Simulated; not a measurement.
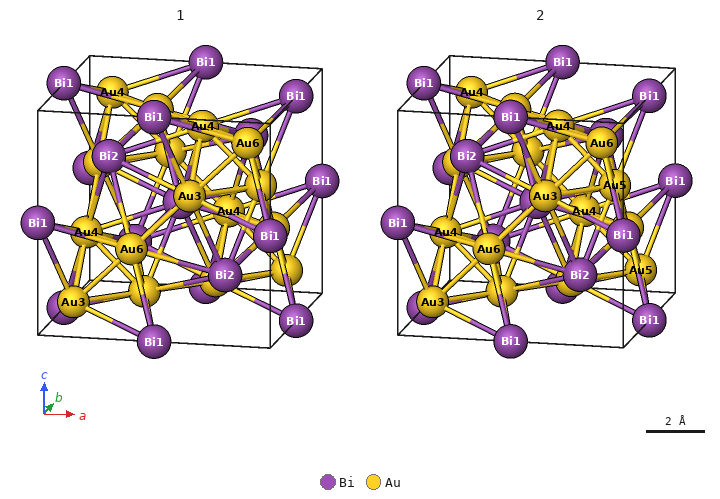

Two geometries of crystalline BiAu2 (built on the BiAu2-type type): one is the relaxed structure, the other was perturbed away from it. A ball-and-stick model of the conventional cell (4 times the calculation's cell), seen slightly off an axis. Lengths and directions refer to the drawn axes.

All numbers below come from an electronic-structure code, DFT PBE, scalar-relativistic, plane waves, PAW. Settings: plane-wave cutoff 420 eV; k-point mesh 6 × 6 × 6; occupations gaussian; smearing width 0.05 eV; no spin polarisation.

> Which one is perturbed?

Structure 1 is the perturbed one. The cell is strained by +3.0 % along a and none across it (volume +3.0 %), the atoms keeping their fractional coordinates. No relaxation follows. Among the bonded contacts that change: Au–Bi 3.352 → 3.361 to 3.434 Å, Au–Au 2.858 → 2.858 to 2.901 Å. The space group (tolerance 0.01 Å) goes from Fd-3m (No. 227) to I4_1/amd (No. 141). The energy rises by 6.7 meV per atom. Pressure: 0.0 GPa before, −2.7 GPa after. The principal stresses (compression positive) are −3.1 GPa along a and −2.5 GPa across it. All forces vanish by symmetry. Both are metals.

Run times: of two timed runs behind this (PBE single point; inputs of 6 atoms), the shorter took 1.6 s of wall time and the longer 2.7 s, on 4 threads of Arm Neoverse V2. Launch command: `dft run input.yaml --threads 4 --pin off --max-ram 7168MiB --backend cpu --events-out ev --progress --plain --runs-dir out`. The hosts were shared, and the program was a development build.
